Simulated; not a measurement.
Geometry relaxation of LiF

LiF (Fm-3m, 2 atoms in the cell), computed with DFT, PBE, plane waves, PAW, no spin polarisation.

The structure derives from an entry of the Crystallography Open Database.

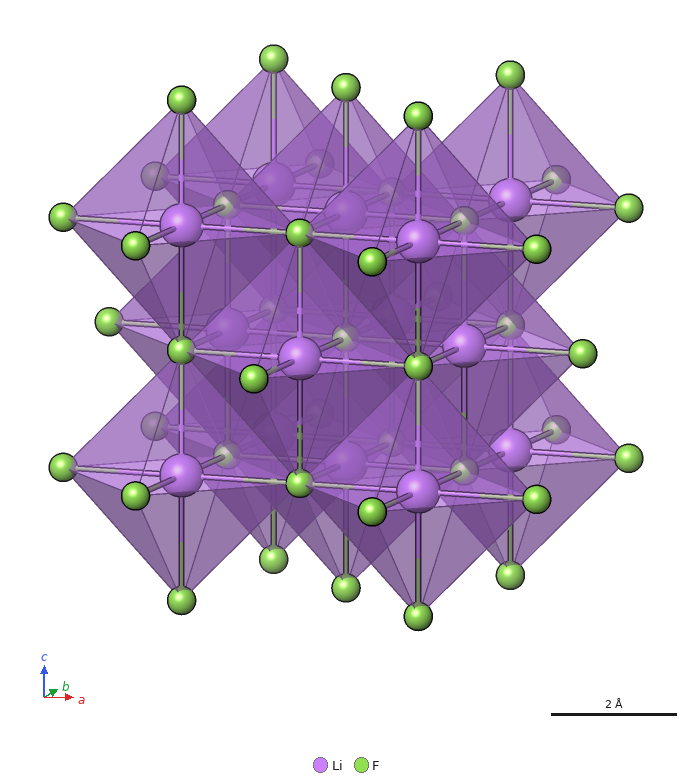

**Figure 1.** The starting structure (polyhedral view of the cell 4 times as large as that of the calculation, set on its symmetry axes, seen slightly off an axis; polyhedra are completed across the faces of the cell).

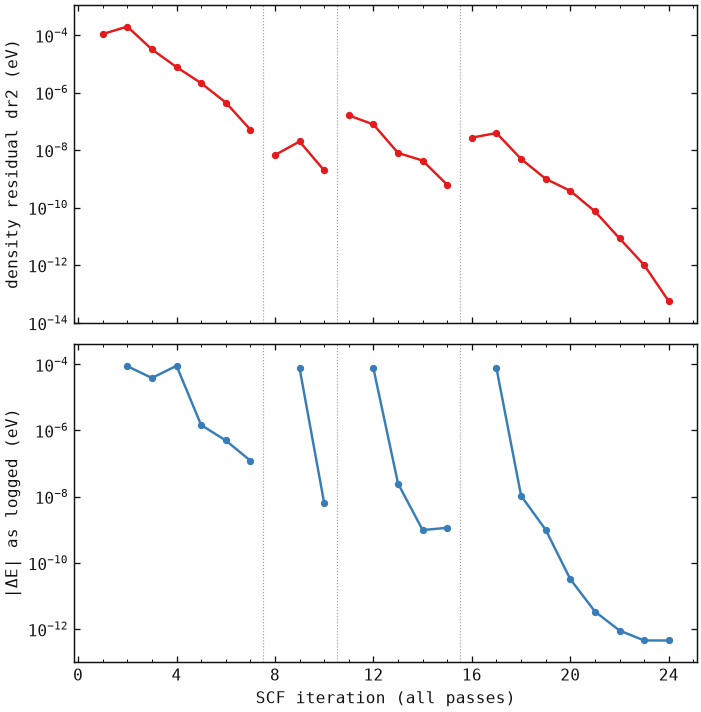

**Figure 2.** Convergence of the self-consistent field: density residual dr2 and size of the energy change against the SCF iteration. The dotted lines part the SCF passes of the relaxation: geometry steps, rejected trials and re-solves on a re-selected basis. The passes take 7, 3, 5 and 9 iterations.

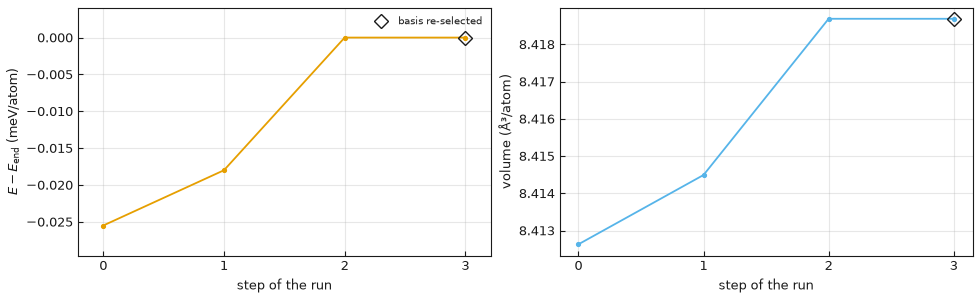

**Figure 3.** Progress of the relaxation, step by step (the first geometry is step 0 here and step 1 in the log). Over 2 geometry steps the energy rises by next to nothing (0.0 meV per atom). All forces vanish by symmetry, so only the cell relaxes. The pressure goes from 0.05 to 0.00 GPa. The atoms keep their places relative to the cell (all moves are under 0.005 Å). A last SCF at the same geometry on a re-selected plane-wave basis shifts the energy by next to nothing (0.0 meV per atom).

The input that produced these results follows, with the program's output.

The input
```yaml
crystal:
  lattice:
    - [0.0, 2.0338109447, 2.0338109447]
    - [2.0338109447, 0.0, 2.0338109447]
    - [2.0338109447, 2.0338109447, 0.0]
  atoms:
    - { symbol: Li, position: [0.0, 0.0, 0.0] }
    - { symbol: F, position: [0.5, 0.5, 0.5] }
basis:
  ecutwfc: 420
kpoints:
  mp_grid: { grid: [4, 4, 4] }
hamiltonian:
  xc: pbe
scf:
  occupations: { method: fixed }
output:
  forces: true
  stress: true
  eigenvalues: true
  write_density: true
  write_potential: true
  elf: true
  volumetric_format: npy
relax:
  adjacent_minimum: "off"
  f_tol: 0.001
  max_steps: 60
  cell: { stress_tol: 0.01 }
```

Command:
```bash
dft run input.yaml --threads 1 --pin off --max-ram 2560MiB --backend cpu --events-out ev --progress --plain --runs-dir out
```

The program's output
```
Engine: dft, x86_64-unknown-linux-gnu
Pseudopotentials: kind: paw
Pseudopotential: Li, paw, valence charge 3, recommended cutoff 420 eV (normal), Li.paw
Pseudopotential: F, paw, valence charge 7, recommended cutoff 420 eV (normal), F.paw
Functional definition: PBE
  parameter kappa = 0.804
  parameter beta = 0.06672455060314922
  exchange = pbe_x(kappa = kappa, mu = beta*pi^2/3)
  correlation = pbe_c(beta = beta)
Crystal: 2 atoms, lattice volume = 16.825 Å³
Basis set: ecut = 420 eV, 331 PW (Γ), exchange–correlation on 40×40×40 points (8 copies of the dense FFT grid, shifted against one another)
Bands: 9, of which v1, the nominal top of the filled ones, is band 5 counted from 1 (4 counted from 0)
Symmetry: 48 space group operations
Space group: Fm-3m (ITA 225), of the structure as read, at distance tolerance 2.6e-5 Å
k-points: 8 of 64
Non-local potential: Li, projectors of the file, l = 0: 3, l = 1: 2, l = 2: 1
Non-local potential: F, projectors of the file, l = 0: 2, l = 1: 2, l = 2: 1
PAW form: soft (Blöchl's): semilocal exchange-correlation on the pseudo side does not see the compensation charge
PAW one-centre angular grid: Li, 110 points (default); XC on 64 Gauss nodes
PAW one-centre angular grid: F, 110 points (default); XC on 64 Gauss nodes
Initial density: superposition of atomic densities (neutral atoms: chi_scale 0, normalization atom), corrected by the library's trained network
Initial wavefunctions: pseudopotential atomic-orbital guess
Functional: x = pbe(κ = 0.804, μ = 0.2195149727645171), c = pbe(β = 0.06672455060314922)
SCF iter   1: F=—  HF=-1016.168989 eV  |F-HF|=—  |Δ(HF+E_count)|=         —  Δρ=1.05e-3  dr2=1.08e-4  ethr=1.77e-3  ⟨swp⟩=3.9  Hψ=403  notcnv=0  defer=8
preconditioner: auto → none  [insulator: Δε(μ)=8.824 eV  Ē_g=22.392 eV  n_scr=0 (ndim 8)  ℏωp=25.6 eV  f_vac=0.000  ε∞_Penn≈2.3]
SCF iter   2: F=—  HF=-1016.168902 eV  |F-HF|=—  |Δ(HF+E_count)|=   8.68e-5  Δρ=1.41e-3  dr2=1.97e-4  ethr=1.08e-6  ⟨swp⟩=2.0  Hψ=178  notcnv=0  defer=14
SCF iter   3: F=—  HF=-1016.168864 eV  |F-HF|=—  |Δ(HF+E_count)|=   3.82e-5  Δρ=5.71e-4  dr2=3.16e-5  ethr=1.08e-6  ⟨swp⟩=2.4  Hψ=102  notcnv=0  defer=6
SCF iter   4: F=—  HF=-1016.168953 eV  |F-HF|=—  |Δ(HF+E_count)|=   8.92e-5  Δρ=2.70e-4  dr2=7.70e-6  ethr=3.16e-7  ⟨swp⟩=2.0  Hψ=120  notcnv=0  defer=13
SCF iter   5: F=—  HF=-1016.168951 eV  |F-HF|=—  |Δ(HF+E_count)|=   1.45e-6  Δρ=1.39e-4  dr2=2.12e-6  ethr=7.70e-8  ⟨swp⟩=1.0  Hψ=72  notcnv=0  defer=14
SCF iter   6: F=—  HF=-1016.168951 eV  |F-HF|=—  |Δ(HF+E_count)|=   4.97e-7  Δρ=6.34e-5  dr2=4.50e-7  ethr=2.12e-8  ⟨swp⟩=1.1  Hψ=75  notcnv=0  defer=14
SCF iter   7: F=-1016.168951 eV  HF=-1016.168951 eV  |F-HF|=4.45e-8  |Δ(HF+E_count)|=   1.22e-7  Δρ=2.13e-5  dr2=5.13e-8  ethr=1.00e-9  ⟨swp⟩=6.2  Hψ=456  notcnv=0
SCF 1 converged in 7 iterations: F = -1016.168951 eV  dr2 = 5.13e-8
  greatest PAW one-centre occupation: 1.000 electrons in one spin orbital (limit 2), on the Li atom at site 0 (counted from 0), in its partial waves of l = 0
relax step   1: F+E_penalty+E_count = -1016.16895074 eV  Δ(F+E_penalty+E_count) = +0.000e0 eV  max|allowed force component| = 1.270e-29 eV/Å  Δτ_max = 0.0000 Å  P = +0.048 GPa  Ω = 16.825 Å³  (7 SCF iters, dr2 threshold 1.00e-7 eV, accepted)
Crystal: 2 atoms, lattice volume = 16.829 Å³
Initial density: handed on by an earlier stage of this run
Initial wavefunctions: those handed on with the density
iter 1 solved again at ethr=6.96e-11 eV; its pass at ethr=3.10e-3 eV (dr2=6.96e-9 eV) is discarded
SCF iter   1: F=—  HF=-1016.168861 eV  |F-HF|=—  |Δ(HF+E_count)|=         —  Δρ=1.05e-5  dr2=6.74e-9  ethr=6.96e-11  ⟨swp⟩=2.0  Hψ=492  notcnv=0
preconditioner: auto → none  [insulator: Δε(μ)=8.829 eV  Ē_g=22.396 eV  n_scr=0 (ndim 8)  ℏωp=25.6 eV  f_vac=0.000  ε∞_Penn≈2.3]
SCF iter   2: F=—  HF=-1016.168936 eV  |F-HF|=—  |Δ(HF+E_count)|=   7.46e-5  Δρ=1.20e-5  dr2=1.99e-8  ethr=6.74e-11  ⟨swp⟩=2.0  Hψ=112  notcnv=0
SCF iter   3: F=-1016.168936 eV  HF=-1016.168936 eV  |F-HF|=8.12e-10  |Δ(HF+E_count)|=   6.34e-9  Δρ=5.35e-6  dr2=1.95e-9  ethr=5.67e-11  ⟨swp⟩=4.8  Hψ=440  notcnv=0
SCF 2 converged in 3 iterations: F = -1016.168936 eV  dr2 = 1.95e-9
relax step   2: F+E_penalty+E_count = -1016.16893573 eV  Δ(F+E_penalty+E_count) = +1.501e-5 eV  max|allowed force component| = 5.249e-30 eV/Å  Δτ_max = 0.0000 Å  P = +0.033 GPa  Ω = 16.829 Å³  energy of the carried Pulay correction = -1.599e-5 eV  (3 SCF iters, dr2 threshold 5.67e-9 eV, accepted)
Crystal: 2 atoms, lattice volume = 16.837 Å³
iter 1 solved again at ethr=1.73e-9 eV; its pass at ethr=3.10e-3 eV (dr2=1.73e-7 eV) is discarded
SCF iter   1: F=—  HF=-1016.168826 eV  |F-HF|=—  |Δ(HF+E_count)|=         —  Δρ=4.74e-5  dr2=1.60e-7  ethr=1.73e-9  ⟨swp⟩=2.4  Hψ=481  notcnv=0
preconditioner: auto → none  [insulator: Δε(μ)=8.825 eV  Ē_g=22.391 eV  n_scr=0 (ndim 8)  ℏωp=25.6 eV  f_vac=0.000  ε∞_Penn≈2.3]
SCF iter   2: F=—  HF=-1016.168900 eV  |F-HF|=—  |Δ(HF+E_count)|=   7.47e-5  Δρ=2.52e-5  dr2=7.78e-8  ethr=1.60e-9  ⟨swp⟩=2.0  Hψ=112  notcnv=0
SCF iter   3: F=—  HF=-1016.168900 eV  |F-HF|=—  |Δ(HF+E_count)|=   2.48e-8  Δρ=8.82e-6  dr2=7.96e-9  ethr=7.78e-10  ⟨swp⟩=2.0  Hψ=95  notcnv=0
SCF iter   4: F=—  HF=-1016.168900 eV  |F-HF|=—  |Δ(HF+E_count)|=  9.79e-10  Δρ=6.06e-6  dr2=4.31e-9  ethr=2.73e-11  ⟨swp⟩=6.2  Hψ=390  notcnv=0
SCF iter   5: F=-1016.168900 eV  HF=-1016.168900 eV  |F-HF|=4.76e-10  |Δ(HF+E_count)|=   1.15e-9  Δρ=2.28e-6  dr2=6.17e-10  ethr=2.73e-11  ⟨swp⟩=5.0  Hψ=254  notcnv=0
SCF 3 converged in 5 iterations: F = -1016.168900 eV  dr2 = 6.17e-10
relax step   3: F+E_penalty+E_count = -1016.16890023 eV  Δ(F+E_penalty+E_count) = +3.550e-5 eV  max|allowed force component| = 3.050e-29 eV/Å  Δτ_max = 0.0000 Å  P = -0.005 GPa  Ω = 16.837 Å³  energy of the carried Pulay correction = -5.219e-5 eV  (5 SCF iters, dr2 threshold 2.73e-9 eV, accepted)
Initial wavefunctions: pseudopotential atomic-orbital guess (no wavefunctions were taken with the density)
iter 1 solved again at ethr=1.09e-6 eV; its pass at ethr=3.10e-3 eV (dr2=1.09e-4 eV) is discarded
SCF iter   1: F=—  HF=-1016.168825 eV  |F-HF|=—  |Δ(HF+E_count)|=         —  Δρ=1.57e-5  dr2=2.71e-8  ethr=1.09e-6  ⟨swp⟩=1.9  Hψ=560  notcnv=0  defer=8
eigensolver tolerance schedule: the retry pair's looser diagonalisation over-reported the residual by 4022.56 of it (diagonalisation noise at an unbounded share of the residual, at the tolerance the schedule requests for it); recorded, not acted on — ethr = c·dr2/N_el stays at c = 1.0e-1
SCF iter   2: F=—  HF=-1016.168900 eV  |F-HF|=—  |Δ(HF+E_count)|=   7.48e-5  Δρ=1.97e-5  dr2=3.91e-8  ethr=2.71e-10  ⟨swp⟩=2.0  Hψ=112  notcnv=0  defer=4
SCF iter   3: F=—  HF=-1016.168900 eV  |F-HF|=—  |Δ(HF+E_count)|=   1.06e-8  Δρ=6.84e-6  dr2=4.90e-9  ethr=2.71e-10  ⟨swp⟩=2.2  Hψ=99  notcnv=0  defer=4
SCF iter   4: F=—  HF=-1016.168900 eV  |F-HF|=—  |Δ(HF+E_count)|=  9.97e-10  Δρ=3.06e-6  dr2=1.00e-9  ethr=4.90e-11  ⟨swp⟩=1.2  Hψ=76  notcnv=0  defer=4
SCF iter   5: F=—  HF=-1016.168900 eV  |F-HF|=—  |Δ(HF+E_count)|=  3.22e-11  Δρ=1.89e-6  dr2=3.82e-10  ethr=1.00e-11  ⟨swp⟩=1.0  Hψ=72  notcnv=0  defer=4
SCF iter   6: F=—  HF=-1016.168900 eV  |F-HF|=—  |Δ(HF+E_count)|=  3.41e-12  Δρ=8.28e-7  dr2=7.39e-11  ethr=3.82e-12  ⟨swp⟩=1.5  Hψ=81  notcnv=0  defer=5
SCF iter   7: F=—  HF=-1016.168900 eV  |F-HF|=—  |Δ(HF+E_count)|=  9.09e-13  Δρ=2.80e-7  dr2=8.49e-12  ethr=7.39e-13 (applied; sched 1.00e-12)  ⟨swp⟩=2.0  Hψ=95  notcnv=0  defer=5
SCF iter   8: F=—  HF=-1016.168900 eV  |F-HF|=—  |Δ(HF+E_count)|=  4.55e-13  Δρ=9.68e-8  dr2=1.01e-12  ethr=8.49e-14 (applied; sched 1.00e-12)  ⟨swp⟩=2.0  Hψ=93  notcnv=0  defer=5
SCF iter   9: F=-1016.168900 eV  HF=-1016.168900 eV  |F-HF|=1.14e-13  |Δ(HF+E_count)|=  4.55e-13  Δρ=2.27e-8  dr2=5.55e-14  ethr=1.00e-12  ⟨swp⟩=5.1  Hψ=326  notcnv=0
SCF 4 converged in 9 iterations: F = -1016.168900 eV  dr2 = 5.55e-14
relax step   4: F+E_penalty+E_count = -1016.16890023 eV  Δ(F+E_penalty+E_count) = -3.389e-10 eV  max|allowed force component| = 4.312e-29 eV/Å  Δτ_max = 0.0000 Å  P = -0.000 GPa  Ω = 16.837 Å³  stress off target by 5.42e-5 GPa  SCF on the basis re-selected at this cell (its energy is not comparable with the rows above)  (9 SCF iters)
basis re-selected at this cell: Δ(F+E_penalty+E_count) = -3.389e-10 eV, ΔP = +0.005 GPa vs the last step (what re-selecting the basis moved, of the pressure what is left beyond the Pulay correction that the steps carried, after the strain that the cell walked since its last selection, with what the two solves' SCF thresholds leave and, on support functions, any second-order correction that the steps lacked; it is no measure of the basis error at this ecutwfc). This SCF's stress stands 5.42e-5 GPa from its target on what of the cell is left free (relax.cell.stress_tol is 1.00e-2 GPa) and its largest allowed force component is 4.31e-29 eV/Å (relax.f_tol is 1.00e-3 eV/Å): within both
SCF converged after 9 iterations
Free energy (F): -1016.168900 eV
Harris-Foulkes:  -1016.168900 eV  (|F-HF|=1.14e-13)
Internal energy: -1016.168900 eV  (E = F + TS)
E sigma→0 (E₀):  -1016.168900 eV
Fermi energy:    0.762899 eV
--- Per-component energies (eV) ---
  E_band       = -119.818417
  E_kinetic    = 230.242178
  E_local      = -649.635445  (includes V_loc(G=0)·N_el)
  E_nonlocal   = 40.314672
  E_hartree    = 227.968503
  E_xc         = -91.738034
  E_vxc        = -117.665126  (∫ρ·V_xc dr)
  E_paw        = -221.752667  (= ΣΔE_a)
  E_vpaw       = -79.013935  (= ΣTr[D̂ρ^β])
  E_aug_tail   = 0.002239  (compensation charges beyond the density's cutoff)
  E_ewald      = -551.570347
  E_smearing   = -0.000000  (= −TS)
  E_closure    = -0.000000  (closes the sum)
  Σ components = -1016.168900   (vs F -1016.168900, Δ=0.00e0)
--- Forces (eV/Å), atoms counted from 1 ---
  atom   1  Li    -0.00000000     0.00000000    -0.00000000
  atom   2  F      0.00000000    -0.00000000     0.00000000
  max |Σ_I F_I| component: 8.20e-29 eV/Å
--- Stress (GPa, compression-positive) ---
       -0.000054      -0.000000      -0.000000
       -0.000000      -0.000054      -0.000000
       -0.000000      -0.000000      -0.000054
  P = ⅓ Tr σ = -0.0001 GPa (-0.001 kbar)
--- Band table (eV; the first three rows and the last of 8) ---
  k-point 0: bands = ["-40.2010", "-19.1243", "0.7629", "0.7629", "0.7629", "9.5879", "24.3198", "24.3198", "24.3198"]
  k-point 1: bands = ["-40.1755", "-18.9265", "-0.5595", "0.6518", "0.6518", "10.8752", "18.4479", "21.0366", "21.0366"]
  k-point 2: bands = ["-40.1500", "-18.7147", "-1.6637", "0.5468", "0.5468", "11.4014", "17.1490", "19.4285", "19.4285"]
  k-point 7: bands = ["-40.1357", "-18.4954", "-1.2175", "-1.2175", "-0.0030", "15.5878", "15.5878", "17.9216", "19.6207"]
--- Relaxed structure (3 steps of the walk, 3 accepted, 1 SCFs on fresh bases) ---
  F+E_penalty+E_count = -1016.16890023 eV   max|allowed force component| = 4.312e-29 eV/Å   (the final SCF, on the basis selected at the relaxed cell)
  cell:  # Å, volume = 16.8374 Å³
    - [-8.776260516943735e-34, 2.0342993296754277, 2.0342993296754277]
    - [2.0342993296754277, -2.916582679113806e-34, 2.0342993296754277]
    - [2.0342993296754277, 2.0342993296754277, -1.8088570716779347e-33]
  atoms:
    - { symbol: Li, position: [9.632936879591448e-39, -1.5412699026365623e-38, -7.706349488960109e-39] }
    - { symbol: F, position: [0.49999999999999994, 0.49999999999999994, 0.49999999999999994] }
```

Trajectory as extended XYZ (Å, eV, eV/Å), 4 frames, from step=1 to step=4
```
2
Lattice="0.0000 2.0338 2.0338 2.0338 0.0000 2.0338 2.0338 2.0338 0.0000" Properties=species:S:1:pos:R:3:forces:R:3 step=1 energy=-1016.16895 pressure_GPa=0.05
Li    0.0000    0.0000    0.0000    0.0000   0.0000   0.0000
F     2.0338    2.0338    2.0338    0.0000   0.0000   0.0000
2
Lattice="0.0000 2.0340 2.0340 2.0340 0.0000 2.0340 2.0340 2.0340 0.0000" Properties=species:S:1:pos:R:3:forces:R:3 step=2 energy=-1016.16894 pressure_GPa=0.03
Li    0.0000    0.0000    0.0000    0.0000   0.0000   0.0000
F     2.0340    2.0340    2.0340    0.0000   0.0000   0.0000
2
Lattice="0.0000 2.0343 2.0343 2.0343 0.0000 2.0343 2.0343 2.0343 0.0000" Properties=species:S:1:pos:R:3:forces:R:3 step=3 energy=-1016.16890 pressure_GPa=-0.01
Li    0.0000    0.0000    0.0000    0.0000   0.0000   0.0000
F     2.0343    2.0343    2.0343    0.0000   0.0000   0.0000
2
Lattice="0.0000 2.0343 2.0343 2.0343 0.0000 2.0343 2.0343 2.0343 0.0000" Properties=species:S:1:pos:R:3:forces:R:3 step=4 energy=-1016.16890 pressure_GPa=-0.00
Li    0.0000    0.0000    0.0000    0.0000   0.0000   0.0000
F     2.0343    2.0343    2.0343    0.0000   0.0000   0.0000
```

Key numbers

| quantity | value |
| --- | --- |
| outcome | converged |
| space group (tolerance 0.01 Å) | Fm-3m (225) |
| electrons treated | 10 |
| free energy | −1016.1689 eV |
| Fermi energy | 0.763 eV |
| gap on the k-point mesh | 8.83 eV |
| pressure | 0.00 GPa |
| final volume | 16.84 Å³ |
| largest force (length of the vector) at the end | under 0.001 eV/Å |
| final cell | a = 2.877 Å, b = 2.877 Å, c = 2.877 Å, α = 60.00°, β = 60.00°, γ = 60.00° |
| hardware | 1 thread of Intel Xeon (Sapphire Rapids), 64 GiB of memory available, shared host |
| wall time | 1 s |
| peak memory | 0.29 GiB |

Remarks

Settings noted for this run: cell and atoms relaxed tightly for response. These settings are looser than, or depart from, a standard set-up, so the numbers are not reference values for this system.
